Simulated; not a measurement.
A series of calculations on Si$_{2}$W

**1. Relaxation**

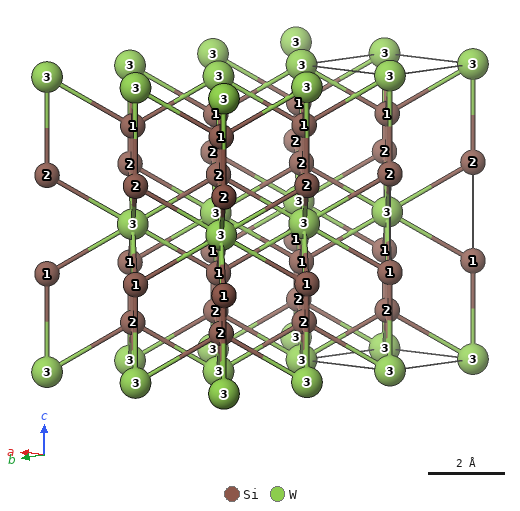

This is the input geometry for a relaxation of a crystal of Si₂W (set up in I4/mmm). The picture is a ball-and-stick view of the conventional cell (2 times the calculation's cell), repeated 2 × 3 × 1 with one cell outlined, seen from a free direction. Lengths and directions refer to the drawn axes.

Computed with an electronic-structure code, DFT PBEsol, scalar-relativistic, plane waves, PAW.

Input file:
```yaml
crystal:
  lattice:
    - [-1.606, 1.606, 3.94]
    - [1.606, -1.606, 3.94]
    - [1.606, 1.606, -3.94]
  atoms:
    - { symbol: Si, position: [0.333, 0.333, 0.0] }
    - { symbol: Si, position: [0.667, 0.667, 0.0] }
    - { symbol: W, position: [0.0, 0.0, 0.0] }
basis:
  ecutwfc: 420
kpoints:
  mp_grid: { grid: [18, 18, 18] }
hamiltonian:
  xc: pbesol
scf:
  occupations: { method: gaussian, width: 0.1 }
output:
  forces: true
  stress: true
  eigenvalues: true
  write_density: true
  write_potential: true
  elf: true
  volumetric_format: npy
relax:
  adjacent_minimum: "off"
  f_tol: 0.005
  max_steps: 80
  cell: { stress_tol: 0.05 }
```

Command:
```bash
dft run input.yaml --threads 1 --pin off --max-ram 2560MiB --backend cpu --events-out ev --progress --plain --runs-dir out
```

### Predict the outcome.

The largest moves relative to the cell, 0.012 Å, are those of Si1 and Si2. Si1 goes along +c. W stays in place. Cell: a = b 3.212 → 3.203 Å (−0.3 %), c 7.880 → 7.816 Å (−0.8 %). Volume −1.4 %. Among the contacts that change: Si1–W3 2.625 → 2.608 Å, W3–W3 3.212 → 3.203 Å. The space group stays I4/mmm (No. 139). Over 3 accepted moves (4 points after the start) the energy falls by 10.9 meV per cell of the calculation. The largest force component goes from 0.27 to 0.0037 eV/Å. Pressure: −3.54 GPa at the start and 0.00 GPa at the end. The SCF was repeated once at an unchanged geometry on a basis and grid sized afresh for the cell, which shifted the energy by 0.2 meV per cell of the calculation at most.

History of the run:

```csv
step,"E − E(0), meV/atom","largest force component, eV/Å","pressure, GPa","volume, Å³/atom",note
0,0.00,0.2746,-3.54,13.550,
1,-3.23,0.0305,1.61,13.274,
2,-3.69,0.0150,-0.02,13.361,
3,-3.70,0.0037,0.01,13.360,
4,-3.65,0.0037,0.00,13.360,"same geometry, new basis"
```

**2. Relaxation**

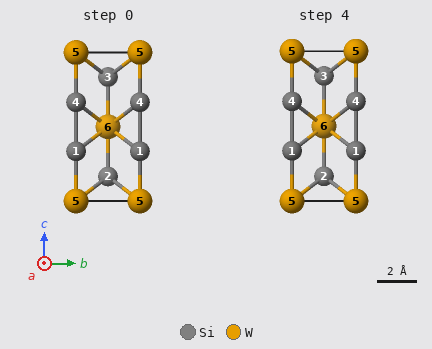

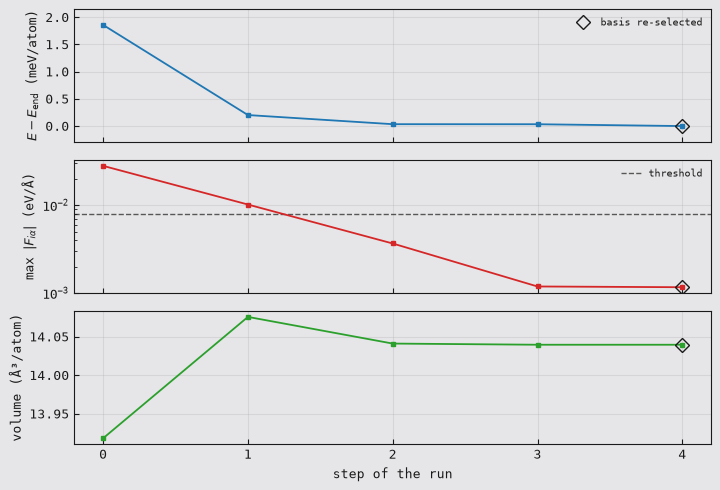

First and last geometry of a relaxation of a crystal of Si₂W (set up in I4/mmm), with the history of the run. The picture is a ball-and-stick view of the cell of the calculation, seen along the a axis.

Case: biaxial strain in the a-b plane of +3.0 %; c and atoms relaxed.

The calculation used DFT PBEsol, scalar-relativistic, plane waves, PAW.

Input file:
```yaml
crystal:
  lattice:
    - [3.298574549, 0.0, 0.0]
    - [0.0, 3.298574549, 0.0]
    - [0.0, 0.0, 7.675049343]
  atoms:
    - { symbol: Si, position: [0.0, 0.0, 0.3348224891] }
    - { symbol: Si, position: [0.5, 0.5, 0.1651775109] }
    - { symbol: Si, position: [0.5, 0.5, 0.8348224891] }
    - { symbol: Si, position: [0.0, 0.0, 0.6651775109] }
    - { symbol: W, position: [0.0, 0.0, 0.0] }
    - { symbol: W, position: [0.5, 0.5, 0.5] }
basis:
  ecutwfc: 420
kpoints:
  mp_grid: { grid: [12, 12, 6] }
hamiltonian:
  xc: pbesol
scf:
  occupations: { method: gaussian, width: 0.1 }
output:
  forces: true
  stress: true
  eigenvalues: true
relax:
  adjacent_minimum: "off"
  f_tol: 0.008
  max_steps: 40
  cell: { stress_tol: 0.015, fix: [a, b, gamma] }
```

Run as
```bash
dft run input.yaml --threads 1 --pin off --max-ram 2560MiB --backend cpu --events-out ev --progress --plain --runs-dir out
```

> What do the curves and the structures tell?

It converged. Over 3 accepted moves (4 points after the start) the energy falls by 1.9 meV per atom. Largest force component: 0.028 eV/Å at the start, 0.0012 eV/Å at the end. Pressure: −7.36 GPa at the start and −9.37 GPa at the end. At 1 point the geometry stayed and the basis and grid were re-selected for the new cell (energy shift of less than 0.05 meV per atom at most each time). The atoms keep their places relative to the cell (all moves are under 0.005 Å). The drawn cell changes as follows: a = b unchanged at 3.299 Å, c 7.675 → 7.742 Å (+0.9 %); the volume changes by +0.9 %. Some distances before and after: Si1–W5 2.570 → 2.594 Å, Si1–Si4 2.535 → 2.553 Å, Si1–W6 2.655 → 2.659 Å. The space group stays I4/mmm (No. 139).

**3. Series**

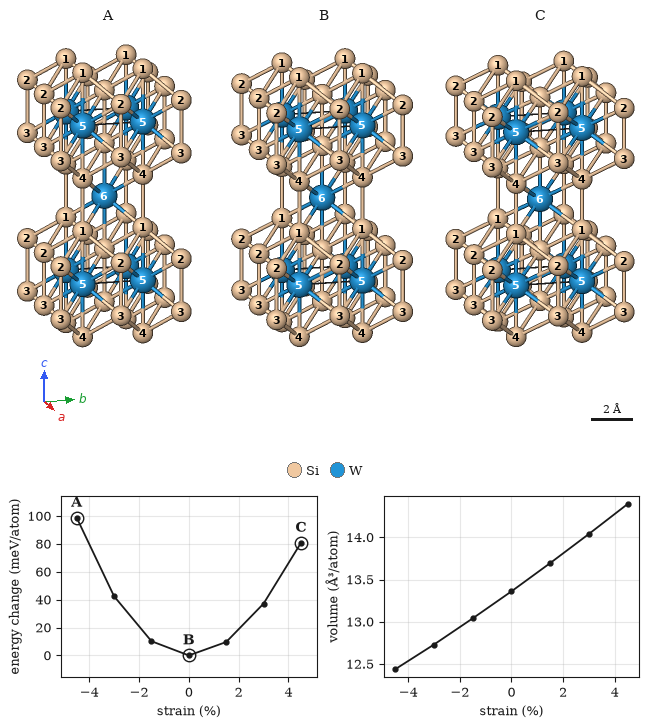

Members of a series of calculations on solid Si$_{2}$W (set up in I4/mmm), marked on the first curve. The picture is a ball-and-stick view of the cell of the calculation, seen slightly off an axis.

The calculation used DFT PBEsol, scalar-relativistic, plane waves, PAW. (plane-wave cutoff 420 eV; k-point mesh 12 × 12 × 6; occupations gaussian; smearing width 0.1 eV; no spin polarisation)

> Describe the series.

Biaxial strain in the a–b plane, c and atoms relaxed. A (strain −4.5 %): energy change 98.7 meV/atom, volume 12.44 Å³ per atom. B (strain 0.0 %): energy change 0.0 meV/atom, volume 13.36 Å³ per atom. C (strain 4.5 %): energy change 80.7 meV/atom, volume 14.39 Å³ per atom. The rest compares A with C. The drawn cell changes as follows: a = b 3.058 → 3.347 Å (+9.4 %), c 7.978 → 7.711 Å (−3.3 %); the volume changes by +15.7 %. Some distances before and after: Si–Si 2.538 → 2.707 Å, Si–W 2.539 → 2.686 Å, Si–Si 2.660 → 2.540 Å.

Wall-clock times, where recorded: PBEsol single point (6 atoms), 5.8 s; PBEsol cell relaxation (7 runs, 3 to 6 atoms), 62 s to 1.7 min each. They ran on one thread of various Intel Xeon processors. This isn't a like-for-like benchmark. The hosts were shared, and the program was a development build.
